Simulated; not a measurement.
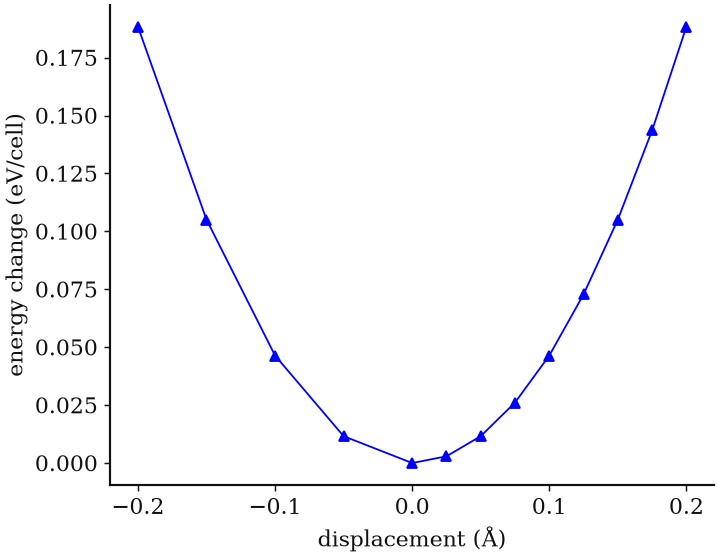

The plot gives the computed energy change against displacement for TiAl₃, space group Pm-3m (No. 221).

The given structure:
```yaml
crystal:
  lattice:
    - [3.94834, 0.00000, 0.00000]
    - [0.00000, 3.94834, 0.00000]
    - [0.00000, 0.00000, 3.94834]
  atoms:
    - { symbol: Ti, position: [0.00000, 0.00000, 0.00000] }
    - { symbol: Al, position: [0.50000, 0.50000, 0.00000] }
    - { symbol: Al, position: [0.50000, 0.00000, 0.50000] }
    - { symbol: Al, position: [0.00000, 0.50000, 0.50000] }
```

How it was computed, with an electronic-structure code: one atom of a crystal moved along a line, all else fixed, by plane-wave density functional theory with PAW datasets, free energies less that of the undisturbed cell, pressure positive in compression; scalar-relativistic. Level: PBEsol, no spin polarisation.

```json
{"setting": "wave cutoff", "value": "420 eV"}
{"setting": "k mesh", "value": "12×12×12"}
{"setting": "occupations", "value": "Gaussian"}
{"setting": "smearing width", "value": "0.15 eV"}
{"setting": "k shift", "value": "(0, 0, 0) (mesh steps)"}
{"setting": "start", "value": "relaxed"}
{"setting": "moved atom", "value": "1"}
{"setting": "direction", "value": "(0.5774, 0.5774, 0.5774) (Cartesian unit vector)"}
```

The points at displacement −0.15, −0.05, 0.1 and 0.2 follow from computed ones by symmetry.

From this curve and the settings, what does the calculation give for the force along the direction (sum over moved atoms) and pressure at the same points?

The force along the direction (sum over moved atoms) falls from 1.92 eV/Å at displacement −0.200 Å to −1.92 eV/Å at 0.200 Å, and changes sign near 0.000 Å. The pressure goes from 1.373 GPa at displacement −0.200 Å to 1.373 GPa at 0.200 Å, not monotonically, with a low of 0.037 GPa at 0.000 Å.

| displacement (Å) | force along the direction (sum over moved atoms) (eV/Å) | pressure (GPa) |
| --- | --- | --- |
| −0.200 | 1.92 | 1.373 |
| −0.150 | 1.42 | 0.788 |
| −0.100 | 0.93 | 0.371 |
| −0.050 | 0.46 | 0.121 |
| 0.000 | 0.00 | 0.037 |
| 0.025 | −0.23 | 0.058 |
| 0.050 | −0.46 | 0.121 |
| 0.075 | −0.70 | 0.225 |
| 0.100 | −0.93 | 0.371 |
| 0.125 | −1.17 | 0.559 |
| 0.150 | −1.42 | 0.788 |
| 0.175 | −1.67 | 1.060 |
| 0.200 | −1.92 | 1.373 |

Timing: 8 of the runs behind this (PBEsol single point; inputs of 4 atoms) took 2.2 to 7.5 s of wall time each (median 7.4 s), on one thread of Intel Xeon 6975P-C (Granite Rapids). Launch command: `dft run input.yaml --threads 1 --pin off --max-ram 2560MiB --backend cpu --events-out ev --progress --plain --runs-dir out`. The hosts were shared, so the times are rough. The program was a development build.
